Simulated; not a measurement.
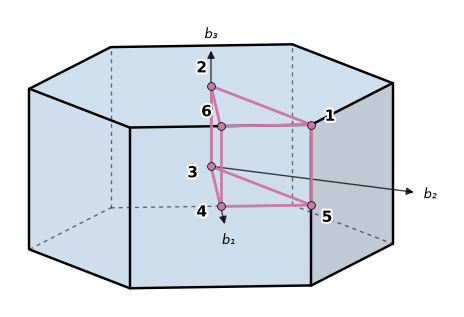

The first Brillouin zone of a primitive hexagonal lattice (hP; extended symbol hP2) is drawn with its special points numbered. Crystal: InP, the input geometry of an electronic-structure calculation (not necessarily at equilibrium). All values are computed from the atomic coordinates in the standard setting (tolerance 0.002 Å).

a = 4.206 Å, b = 4.206 Å, c = 6.905 Å, α = 90.00°, β = 90.00°, γ = 120.00°.

Labels and path follow the convention of Hinuma et al. (2017), as computed by seekpath; the arrows show the directions of the reciprocal primitive vectors b₁, b₂, b₃, in which coordinates are given.

Q: Which special point is each number?

A:
| no. | label | coordinates |
| --- | --- | --- |
| 1 | H | (1/3, 1/3, 1/2) |
| 2 | A | (0, 0, 1/2) |
| 3 | Γ | (0, 0, 0) |
| 4 | M | (1/2, 0, 0) |
| 5 | K | (1/3, 1/3, 0) |
| 6 | L | (1/2, 0, 1/2) |

Timing: a run of the PBE single point behind this (16 atoms in its input) needed 17 s on 4 threads of Arm Neoverse V1, with a peak memory of 1.2 GiB. The host was shared with other jobs. The program was a development build.
